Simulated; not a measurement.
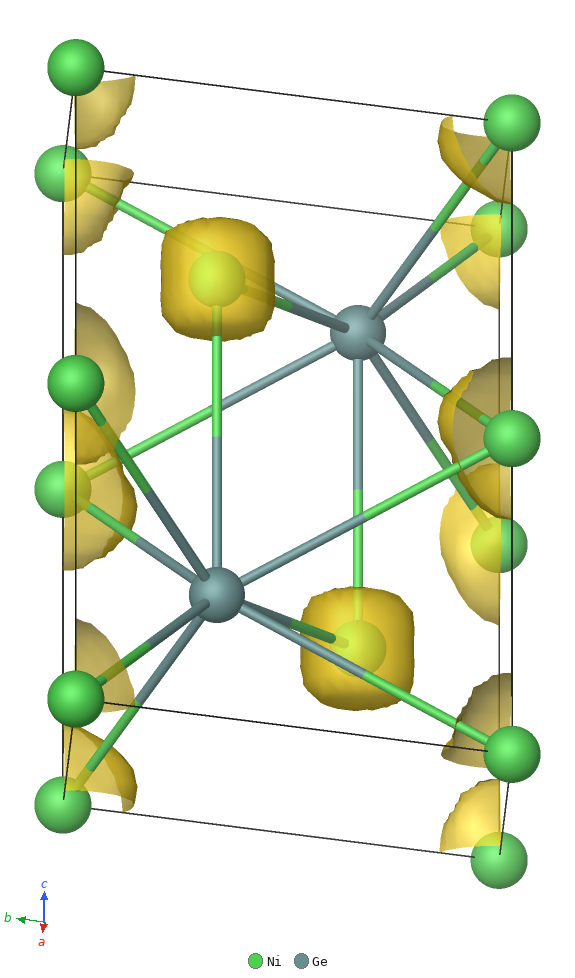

*Ni₂Ge. Density of the Kohn–Sham states from −0.25 to +0.25 eV about the Fermi level (the states at the Fermi level), scaled to one electron a cell: yellow surface at 0.08 1/Å³, in the conventional cell seen at an oblique angle.*

Space group P6_3/mmc; the calculation finds a residual pressure of about 8 GPa at this fixed cell; computed without spin polarisation. The cell comes from a database of computed structures, not from a measurement.

Computed with an electronic-structure code, DFT PBE, scalar-relativistic, plane waves, PAW.

Core electrons are frozen (PAW), so the fields are smoothed inside the atomic spheres.

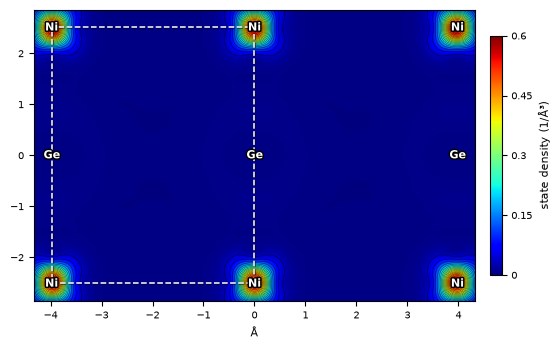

Second picture: a map on the (100) plane of the conventional cell.

> Which atoms and orbitals make up these states?

Löwdin projections on the PAW files' atomic orbitals give Ni 3d (75 %) and Ge 4p (20 %).
In space (atomic cells sized by Bader volumes) the density divides as Ni about 90 % and Ge about 10 %.
It nearly vanishes midway along the shortest Ni–Ni contact.
Little of the density lies between the atoms' surroundings.

Cost of the run: 15 s on 2 threads of Arm Neoverse V2, on a shared host, peak memory 0.56 GiB.
